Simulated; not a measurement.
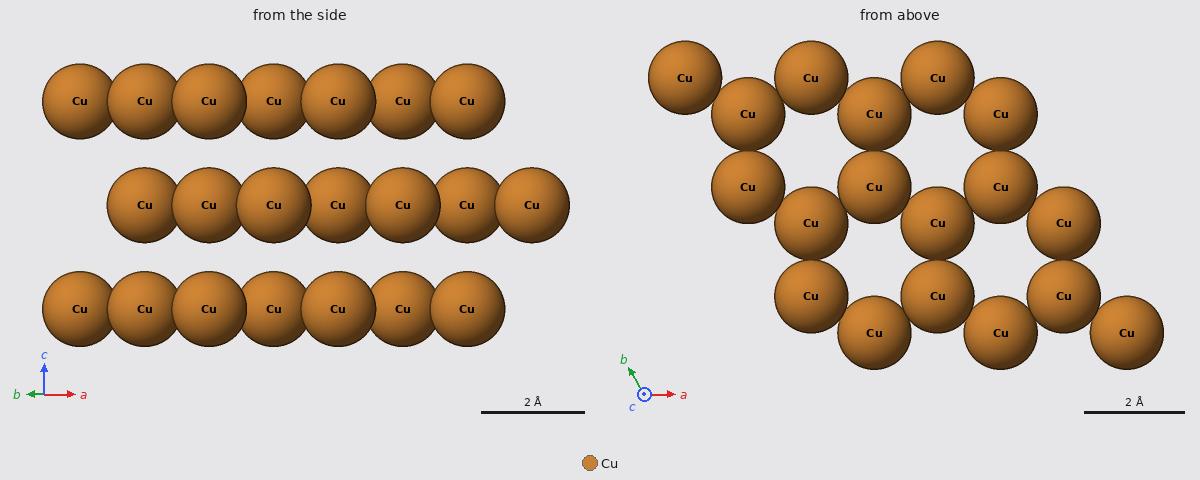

A spheres-only picture of a periodic slab, seen from the side and from above. The surface normal points up in side views; the vacuum is left out. 3×3 cells are drawn in the plane, with atoms at the edges repeated.

The cell holds 3 Cu. The slab was cut from bulk Cu (P6_3/mmc).

> How far apart are the outermost atoms along the normal?

About 4.1 Å from the lowest to the highest atom.

> State the number of planes and their content from above.

Three planes: Cu / Cu / Cu.

> What facet is shown?

(0 0 1).

Run with DFT r2SCAN, scalar-relativistic, plane waves, PAW and these settings: a 500 eV plane-wave basis, the zone sampled with 12×12×1 points, Gaussian smearing of 0.1 eV, no spin polarisation.

> Work functions?

4.78 eV on both faces.

The structure comes from a structure based on an entry of the Materials Project, from which, or from its relaxed cell, a slab was cut. The atoms were relaxed in a fixed cell with the program, DFT r2SCAN, scalar-relativistic, plane waves, PAW, but for one held in place.

A run of the r2SCAN relaxation behind this (3 atoms in its input) needed 1.8 min of wall time on 2 threads of Intel Xeon at 2.5 GHz (Skylake/Cascade Lake), with a peak memory of 0.67 GiB. The host was shared, so the time is rough. The program was a development build.
